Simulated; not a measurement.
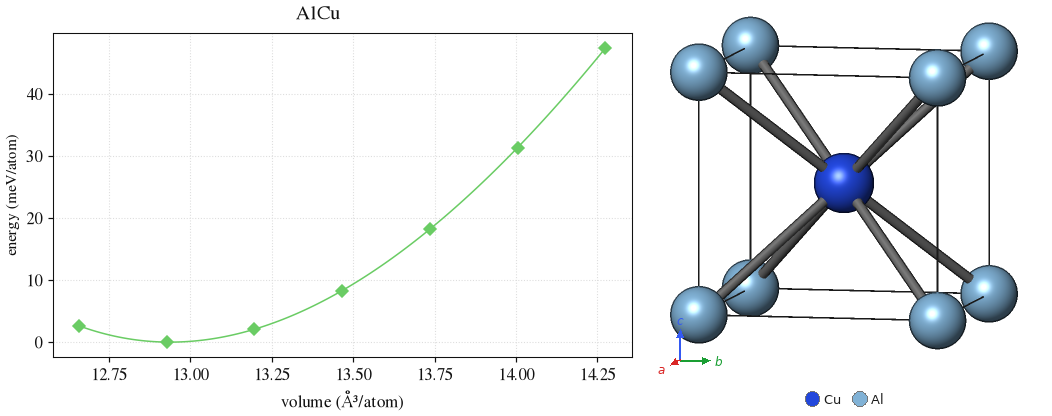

The picture above shows the energy against volume for AlCu, space group Pm-3m (No. 221). The conventional cell is drawn beside the plot.

Cell as given: a = 2.998 Å, b = 2.998 Å, c = 2.998 Å, α = 90.00°, β = 90.00°, γ = 90.00°; 2 atoms.

Method: all-electron LAPW DFT, no spin polarisation; energies at scaled volumes of the given cell, shape and fractions fixed, counted from the fit's minimum, third-order Birch-Murnaghan fit. Level: r2SCAN.

k mesh 9×9×9; occupations Fermi–Dirac; smearing width 0.05 eV; potentials all electron LAPW, scalar relativistic; program settings basis error eV/atom 0.001.

This calculation gives: equilibrium volume 12.94 Å³/atom and bulk modulus 133 GPa.

Now the level changes from r2SCAN to PBEsol. Predict the effect.

The equilibrium volume hardly changes (12.94 and 12.93 Å³/atom) and the bulk modulus falls from 133 to 127 GPa (−4.5 %).

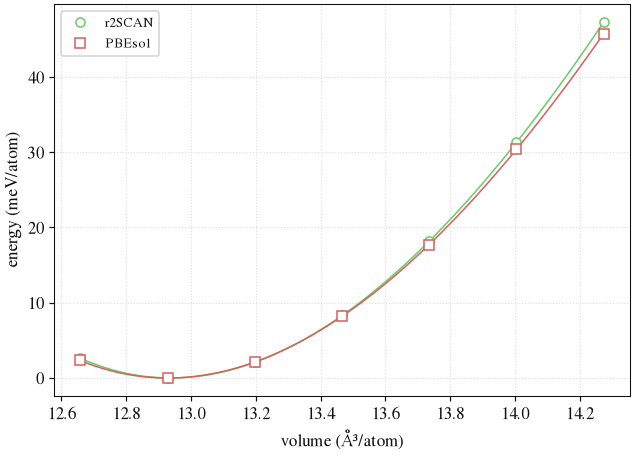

The two results together.

V0 and the bulk modulus come from third-order Birch–Murnaghan fits.

Wall-clock times with 2 atoms in the input: PBEsol equation of state, 56 s; r2SCAN equation of state, 79 s. They ran on one thread of Intel Xeon at 2.7 GHz. Each time covers all that its run computed. The hosts were shared, so the times are rough. The program was a development build.
